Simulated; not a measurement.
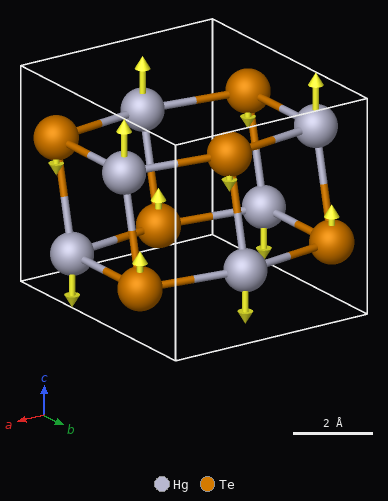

Phonons of a crystal of HgTe, space group Cmcm (No. 63), at the zone centre. The optical levels lie at 29 (×2), 39, 53, 69, 81, 94, 115, 117 cm⁻¹. One mode is drawn. The yellow arrows give the relative displacements of the atoms. A ball-and-stick model of the conventional cell (2 times the calculation's cell), seen from a free direction. Lengths and directions refer to the drawn axes.

The calculation used DFT PBE, scalar-relativistic, plane waves, PAW. Set-up: plane-wave cutoff 420 eV; k-point mesh 10 × 10 × 8; occupations gaussian; smearing width 0.15 eV; no spin polarisation.

To which level does it belong?

Answer. The level at 39 cm⁻¹. This is the B₃g mode, optical level 2 of 8, counted from below, Raman-active by symmetry. All motion is along c; atoms of one kind move against one another, with no net shift of any sublattice; it mainly bends the Hg–Te bonds; the kinetic energy is shared as Hg 84 %, Te 16 %.

Time and hardware: the PBE phonon run behind this took 9.7 min of wall time on 2 threads of Intel Xeon at 2.5 GHz (Skylake/Cascade Lake), with a peak memory of 1.4 GiB. The host was shared with other jobs. The program was a development build.
